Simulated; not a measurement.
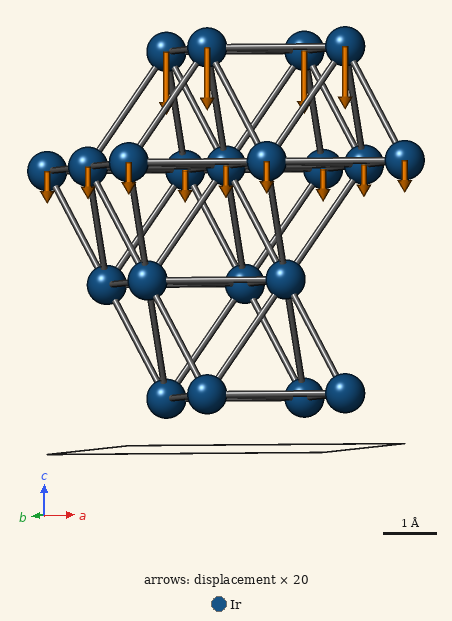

A constrained relaxation of a slab of composition Ir (cut from the Fm-3m phase). The starting structure is drawn; orange arrows show the displacements, 20 times their true length.

Style: ball-and-stick. Shown: the cell of the calculation, outlined in the plane, without the vacuum, from a free direction.

Case: clean slab, lower half held. The slab is the (1 1 1) face of Ir. 8 atoms are held fixed.

Computed with DFT PBE+D3(BJ), scalar-relativistic, plane waves, PAW.

Input
```yaml
crystal:
  lattice:
    - [5.4313155574, 0.0, 0.0]
    - [-2.7156577787, 4.7036572487, 0.0]
    - [0.0, 0.0, 23.6519758739]
  atoms:
    - { symbol: Ir, position: [0.3333333333, 0.1666666667, 0.3593780091] }
    - { symbol: Ir, position: [0.3333333333, 0.6666666667, 0.3593780091] }
    - { symbol: Ir, position: [0.8333333333, 0.1666666667, 0.3593780091] }
    - { symbol: Ir, position: [0.8333333333, 0.6666666667, 0.3593780091] }
    - { symbol: Ir, position: [0.6666666667, 0.3333333333, 0.453126003] }
    - { symbol: Ir, position: [0.6666666667, 0.8333333333, 0.453126003] }
    - { symbol: Ir, position: [0.1666666667, 0.3333333333, 0.453126003] }
    - { symbol: Ir, position: [0.1666666667, 0.8333333333, 0.453126003] }
    - { symbol: Ir, position: [0.0, 0.5, 0.546873997] }
    - { symbol: Ir, position: [0.0, 0.0, 0.546873997] }
    - { symbol: Ir, position: [0.5, 0.5, 0.546873997] }
    - { symbol: Ir, position: [0.5, 0.0, 0.546873997] }
    - { symbol: Ir, position: [0.3333333333, 0.6666666667, 0.6406219909] }
    - { symbol: Ir, position: [0.3333333333, 0.1666666667, 0.6406219909] }
    - { symbol: Ir, position: [0.8333333333, 0.6666666667, 0.6406219909] }
    - { symbol: Ir, position: [0.8333333333, 0.1666666667, 0.6406219909] }
basis:
  ecutwfc: 420
kpoints:
  mp_grid: { grid: [6, 6, 1] }
hamiltonian:
  xc: pbe
  dispersion: d3bj
scf:
  occupations: { method: gaussian, width: 0.1 }
output:
  forces: true
  eigenvalues: true
  write_density: true
  write_potential: true
  elf: true
  volumetric_format: npy
relax:
  adjacent_minimum: "off"
  f_tol: 0.03
  max_steps: 70
  constraints: [{ sites: [0, 1, 2, 3, 4, 5, 6, 7] }]
efield:
  axis: 3
  dipole_correction: true
  ramp_width: 0.04
```

Run as
```bash
dft run input.yaml --threads 4 --pin off --max-ram 10240MiB --backend cpu --events-out ev --progress --plain --runs-dir out
```

What happened in the run?

Answer. Over 1 accepted move (2 points after the start) the energy falls by 40.9 meV per cell of the calculation. Largest force component left free by the constraints: 0.34 eV/Å at the start, 0.022 eV/Å at the end. The line search rejected the trial step at point 1 of the run, counted from 0. The largest moves, 0.061 Å, are those of Ir13, Ir14, Ir15 and Ir16. Ir13 goes along the normal (−c). The cell stays as it was. Among the contacts that change: Ir10–Ir14 2.716 → 2.692 Å. The run took 63 s on 4 threads of Intel(R) Xeon(R) Platinum 8488C (Sapphire Rapids), on a shared host, peak memory 2.2 GiB.
